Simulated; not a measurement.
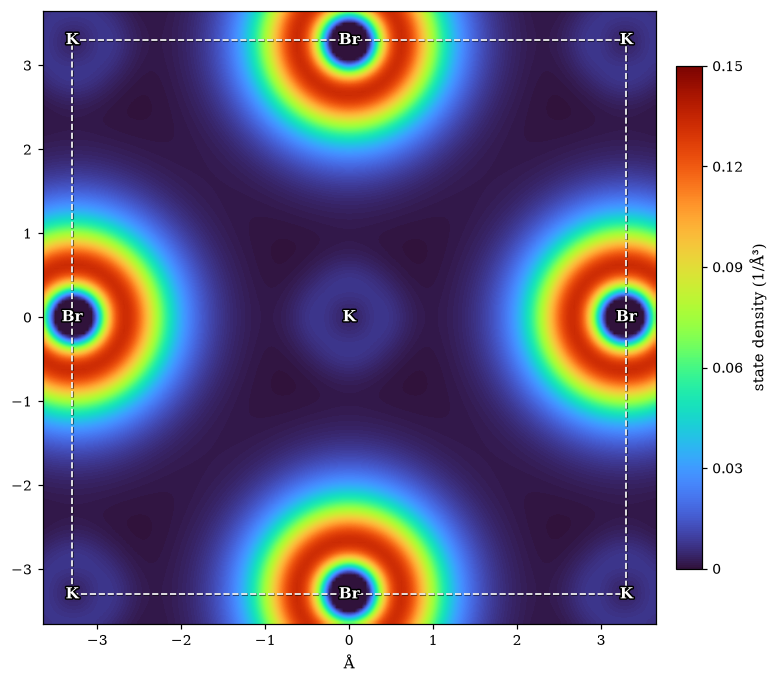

The picture shows: KBr. Density of the Kohn–Sham states from −0.6 to 0.0 eV about the valence-band maximum (the top of the valence band), scaled to one electron a cell: a map on the (010) plane of the conventional cell.

Space group Fm-3m.

Method: DFT PBE, scalar-relativistic, plane waves, PAW.

In a PAW calculation such maps are meaningful between the atoms, not at the nuclei.

```
CELL_PARAMETERS angstrom
6.60000 0.00000 0.00000
0.00000 6.60000 0.00000
0.00000 0.00000 6.60000
ATOMIC_POSITIONS crystal
K 0.00000 0.00000 0.00000
K 0.50000 0.50000 0.00000
K 0.50000 0.00000 0.50000
K 0.00000 0.50000 0.50000
Br 0.50000 0.00000 0.00000
Br 0.00000 0.50000 0.00000
Br 0.00000 0.00000 0.50000
Br 0.50000 0.50000 0.50000
```

> Which atoms and orbitals make up these states?

Projected on a minimal set of atomic orbitals (Löwdin), they are Br 4p (over 95 %). In space (atomic cells sized by Bader volumes) the density divides as Br about 95 % and K little.

Cost: of two timed runs behind this (inputs of 2 atoms), the shorter took 3.6 s of wall time and the longer 12 s, on one thread of Arm Neoverse N1. The hosts were shared, and the program was a development build.
